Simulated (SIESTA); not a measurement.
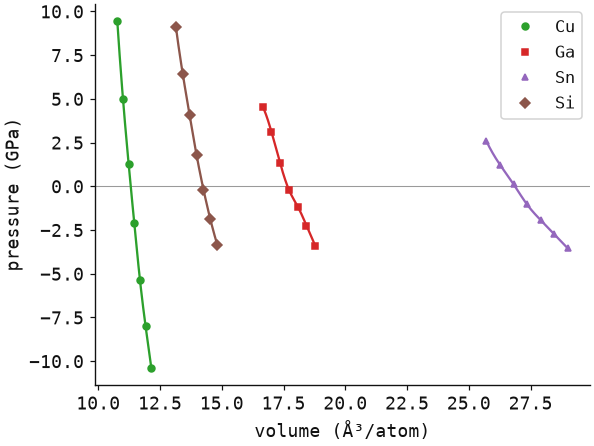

The figure shows the pressure against volume, with one curve for each element, for Cu, Ga, Si and Sn (all in space group I4/mmm (No. 139)).

How it was computed, with SIESTA 5.4.2: DFT in numerical atomic orbitals with pseudopotentials, no spin polarisation; energies at scaled volumes of the given cell, shape and fractions fixed, counted from the fit's minimum, third-order Birch-Murnaghan fit. Level: PBEsol.

occupations Fermi–Dirac; smearing width 0.05 eV; potentials PseudoDojo 0.4 standard, converted to PSML, two zetas on semicore shells.

Settings that differ: Cu: k mesh 13×13×13; Ga: k mesh 13×13×13; Sn: k mesh 10×10×10; Si: k mesh 13×13×13.

Question: Order the curves by fitted equilibrium volume, smallest first.

Answer: Cu 11.310, Si 14.234, Ga 17.694, Sn 26.834 Å³/atom.

Question: Order the curves by fitted bulk modulus, smallest first.

Answer: Sn 54.4, Ga 68.5, Si 94.7, Cu 171.8 GPa.

Note: mulliken charges mean little with such far-reaching orbitals; short basis over semicore shells (Cu); the atomic fractions, and in a volume scan the shape, are frozen while scaling, which makes layered, chain and framework solids too stiff.

The computed values:

Cu:
| volume (Å³/atom) | pressure (GPa) |
| --- | --- |
| 10.77 | 9.43 |
| 11.00 | 5.00 |
| 11.23 | 1.28 |
| 11.46 | −2.13 |
| 11.69 | −5.36 |
| 11.92 | −8.02 |
| 12.15 | −10.37 |

Ga:
| volume (Å³/atom) | pressure (GPa) |
| --- | --- |
| 16.66 | 4.55 |
| 17.01 | 3.11 |
| 17.36 | 1.30 |
| 17.72 | −0.21 |
| 18.07 | −1.16 |
| 18.43 | −2.25 |
| 18.78 | −3.40 |

Sn:
| volume (Å³/atom) | pressure (GPa) |
| --- | --- |
| 25.71 | 2.57 |
| 26.26 | 1.23 |
| 26.81 | 0.12 |
| 27.35 | −1.04 |
| 27.90 | −1.93 |
| 28.45 | −2.73 |
| 28.99 | −3.54 |

Si:
| volume (Å³/atom) | pressure (GPa) |
| --- | --- |
| 13.14 | 9.13 |
| 13.42 | 6.42 |
| 13.70 | 4.05 |
| 13.98 | 1.78 |
| 14.26 | −0.19 |
| 14.54 | −1.90 |
| 14.82 | −3.35 |

Time and hardware: 4 timed runs behind this (PBEsol equation of state) took 2.5 to 7.9 min of wall time each, on one thread of various Arm Neoverse and Intel Xeon processors. The hosts were shared, so the times are rough.
